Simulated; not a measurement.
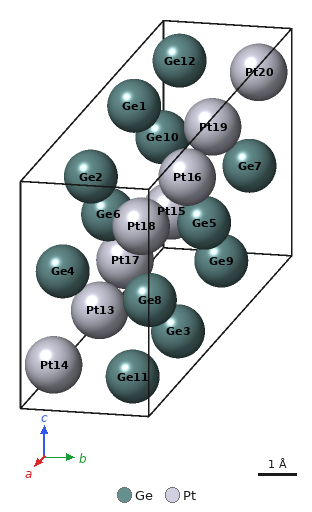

Crystalline Ge$_{3}$Pt$_{2}$ (set up in Pnma), before the relaxation. The picture is a spheres-only view of the cell of the calculation, seen slightly off an axis.

Level of theory: DFT PBEsol, scalar-relativistic, plane waves, PAW.

Input
```yaml
crystal:
  lattice:
    - [16.38358977, 0.0, 0.0]
    - [0.0, 3.46873993, 0.0]
    - [0.0, 0.0, 6.20484438]
  atoms:
    - { symbol: Ge, position: [0.42921336, 0.25, 0.93748755] }
    - { symbol: Ge, position: [0.73196021, 0.25, 0.84020677] }
    - { symbol: Ge, position: [0.57078664, 0.75, 0.06251245] }
    - { symbol: Ge, position: [0.92921336, 0.25, 0.56251245] }
    - { symbol: Ge, position: [0.38849863, 0.75, 0.41148181] }
    - { symbol: Ge, position: [0.61150137, 0.25, 0.58851819] }
    - { symbol: Ge, position: [0.07078664, 0.75, 0.43748755] }
    - { symbol: Ge, position: [0.76803979, 0.75, 0.34020677] }
    - { symbol: Ge, position: [0.26803979, 0.75, 0.15979323] }
    - { symbol: Ge, position: [0.23196021, 0.25, 0.65979323] }
    - { symbol: Ge, position: [0.88849863, 0.75, 0.08851819] }
    - { symbol: Ge, position: [0.11150137, 0.25, 0.91148181] }
    - { symbol: Pt, position: [0.67073884, 0.25, 0.20803928] }
    - { symbol: Pt, position: [0.99319301, 0.25, 0.19645512] }
    - { symbol: Pt, position: [0.17073884, 0.25, 0.29196072] }
    - { symbol: Pt, position: [0.50680699, 0.75, 0.69645512] }
    - { symbol: Pt, position: [0.49319301, 0.25, 0.30354488] }
    - { symbol: Pt, position: [0.82926116, 0.75, 0.70803928] }
    - { symbol: Pt, position: [0.32926116, 0.75, 0.79196072] }
    - { symbol: Pt, position: [0.00680699, 0.75, 0.80354488] }
basis:
  ecutwfc: 420
kpoints:
  mp_grid: { grid: [4, 10, 6] }
hamiltonian:
  xc: pbesol
scf:
  occupations: { method: gaussian, width: 0.1 }
output:
  forces: true
  stress: true
  eigenvalues: true
  write_density: true
  write_potential: true
  elf: true
  volumetric_format: npy
relax:
  adjacent_minimum: "off"
  f_tol: 0.005
  max_steps: 80
  cell: { stress_tol: 0.05 }
```

Launched with:
```bash
dft run input.yaml --threads 4 --pin off --max-ram 10240MiB --backend cpu --events-out ev --progress --plain --runs-dir out
```

**Where does the relaxation end?**

Over 5 accepted moves (7 points after the start) the energy falls by 3.1 meV per atom. The largest force component goes from 0.15 to 0.0031 eV/Å. The pressure goes from −1.84 to 0.00 GPa. The line search rejected the trial step at point 3 of the run, counted from 0. The SCF was repeated once at an unchanged geometry on a basis and grid sized afresh for the cell, which shifted the energy by 0.1 meV per atom at most. The largest moves relative to the cell, 0.024 Å, are those of Ge2, Ge8, Ge9 and Ge10. Ge2 goes roughly along +c. Largest moves by element: Ge 0.024 Å, Pt 0.020 Å. The volume changes by −1.8 %, with a 16.384 → 16.407 Å (+0.1 %), b 3.469 → 3.400 Å (−2.0 %), c 6.205 → 6.208 Å (0.0 %). Some distances before and after: Ge1–Pt19 2.551 → 2.531 Å, Ge11–Pt18 2.553 → 2.540 Å, Ge10–Pt15 2.493 → 2.481 Å, Ge10–Pt19 2.494 → 2.489 Å. The space group stays Pnma (No. 62). Cost: 23 min on 4 threads of Intel(R) Xeon(R) Processor @ 2.50GHz (Skylake/Cascade Lake), with other jobs on the host, peak memory 3.7 GiB.

Step by step:

```tsv
step	E − E(0), meV/atom	largest force component, eV/Å	pressure, GPa	volume, Å³/atom	note
0	0.00	0.1485	-1.84	17.631	
1	-1.19	0.1600	1.83	17.101	
2	-3.12	0.0331	0.03	17.332	
3	-3.02	0.0749	-0.22	17.322	rejected
4	-3.22	0.0135	-0.03	17.323	
5	-3.23	0.0050	0.00	17.313	
6	-3.23	0.0031	0.00	17.313	
7	-3.14	0.0031	0.00	17.313	same geometry, new basis
```

The end point in the same view:

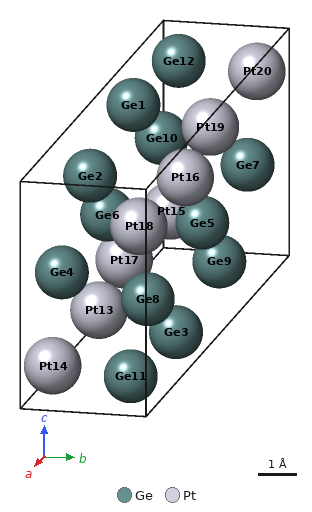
